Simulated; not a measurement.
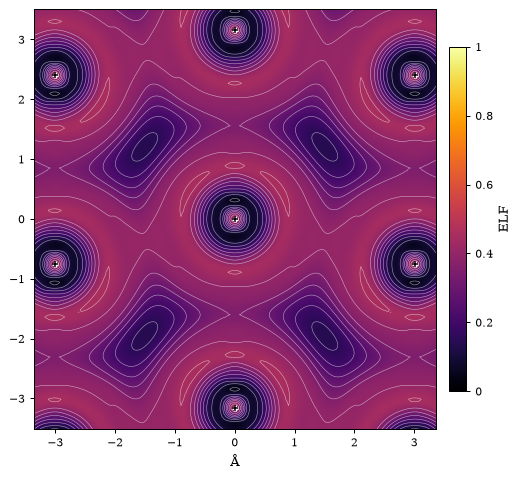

The electron localisation function on a plane through atoms (crosses mark nuclei in the plane).

Theory: DFT PBEsol, scalar-relativistic, plane waves, PAW.

Candidates:
A. TiB, a = 5.00 Å, b = 5.00 Å, c = 5.00 Å, α = 90.00°, β = 90.00°, γ = 90.00°. Space group F-43m; changed on purpose from its base cell (volume × 1.06); computed pressure about −6 GPa in this cell; computed without spin polarisation.
B. Bi, a = 6.74 Å, b = 6.02 Å, c = 3.16 Å, α = 90.00°, β = 117.28°, γ = 90.00°. Space group C2/m; changed on purpose from its base cell (volume × 0.88, shape and atoms relaxed); computed pressure about 10 GPa in this cell.
C. TiCd, a = 2.85 Å, b = 2.85 Å, c = 8.79 Å, α = 90.00°, β = 90.00°, γ = 90.00°. Space group P4/nmm; changed on purpose from its base cell (volume × 0.98, shape and atoms relaxed); computed pressure about 2 GPa in this cell; computed without spin polarisation.

Question: Which candidate gave the map?

Answer: Candidate B: Bi on the (100) plane of the conventional cell, which holds Bi. Bi–Bi (3.10 Å): the ELF is about 0.40 at the midpoint. Bi–Bi (3.16 Å): the ELF is about 0.35 at the midpoint.

Wall times: PBEsol single point (2 atoms), 3.7 s; PBEsol fixed-volume relaxation (2 runs, 2 to 4 atoms), 44 s to 1.7 min each. They ran on one thread of Arm Neoverse V2. This isn't a like-for-like benchmark. The hosts were shared, so the times are rough. The program was a development build.
